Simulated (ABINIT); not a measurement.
This input was run:

```
# Datasets: ground state, then fixed potential
ndtset 2

# Pseudopotentials
pp_dirpath "./"
pseudos "Zn.LDA_PW-JTH.xml, S.LDA_PW-JTH.xml"

# Structure
acell 3.8212050455 3.8212050455 3.8212050455 Angstrom
rprim
     0.0000000000     0.7071067812     0.7071067812
     0.7071067812     0.0000000000     0.7071067812
     0.7071067812     0.7071067812     0.0000000000
ntypat 2
znucl 30 16
natom 2
typat 1 2
xcart
     7.6590599831     7.6590599831     7.6590599831
     0.0000000000     0.0000000000     0.0000000000

# Plane-wave basis
ecut 26.0
pawecutdg 48.0

# Exchange and correlation
ixc -208012
usekden 1
pawxcdev 0

# Bands and occupations
occopt 3
tsmear 0.00183747

# SCF cycle
nstep 100
diemix 0.3
optforces 0
optstress 0

# Output
iomode 3
prtwf 0
prteig 0
prtebands 0
enunit 1
prtden1 1
prtkden1 1

# Dataset 1
kptopt1 1
ngkpt1 9 9 9
nshiftk1 1
shiftk1 0.0 0.0 0.0
nband1 13
tolvrs1 1.0e-7

# Dataset 2: bands along G-X-W-K-G-L-U-W-L-K
iscf2 -2
getden2 1
getkden2 1
nband2 19
nbdbuf2 4
tolwfr2 1.0e-11
kptopt2 -9
ndivsm2 8
prteig2 1
prtvol2 -3
kptbounds2
     0.0000000000     0.0000000000     0.0000000000
     0.5000000000     0.0000000000     0.5000000000
     0.5000000000     0.2500000000     0.7500000000
     0.3750000000     0.3750000000     0.7500000000
     0.0000000000     0.0000000000     0.0000000000
     0.5000000000     0.5000000000     0.5000000000
     0.6250000000     0.2500000000     0.6250000000
     0.5000000000     0.2500000000     0.7500000000
     0.5000000000     0.5000000000     0.5000000000
     0.3750000000     0.3750000000     0.7500000000
```

System: zincblende ZnS, space group F-43m (No. 216), 2 atoms in the primitive cell.

Level of theory: TB-mBJ, JTH PAW LDA v2.0, no spin polarisation, no spin-orbit coupling, 9×9×9 k mesh, 707 eV cutoff; code ABINIT 10.8.3 (patched build).

What will the band structure and density of states look like? The path is Γ–X–W–K–Γ–L–U–W–L–K.

The material is gapped. The gap along this path is 3.60 eV and direct: both edges lie at Γ. Three bands meet at the valence-band top at Γ: it is triply degenerate (spin aside). The top valence band spans 2.5 eV and the lowest conduction band 2.9 eV. The direct gaps are 6.75 eV at U, 8.93 eV at W and 5.30 eV at L.

The constant c of TB-mBJ comes from the pseudo density here, which moves gaps by up to 0.3 eV between sets of potentials. The PAW data sets were made with another functional.

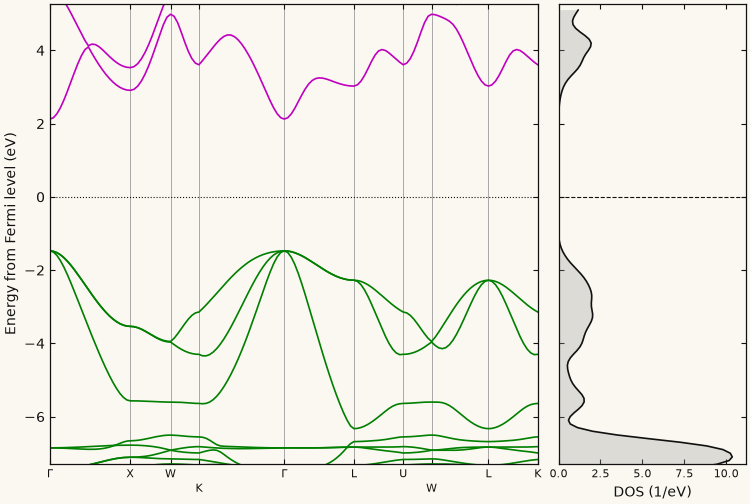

Band structure and density of states. Energies are counted from the Fermi level. The path runs straight from each named point to the next. The DOS curve is built from the levels of the k mesh with Gaussians 0.55 eV wide, which also blur the band edges; ripples of that width can come from the mesh.

Time and hardware: the TB-mBJ band structure behind this (2 atoms in its input) took 13 min of wall time on one thread of Arm Neoverse V1. Launch command: `abinit run.abi > log 2>&1`. The host was shared, so the time is rough.
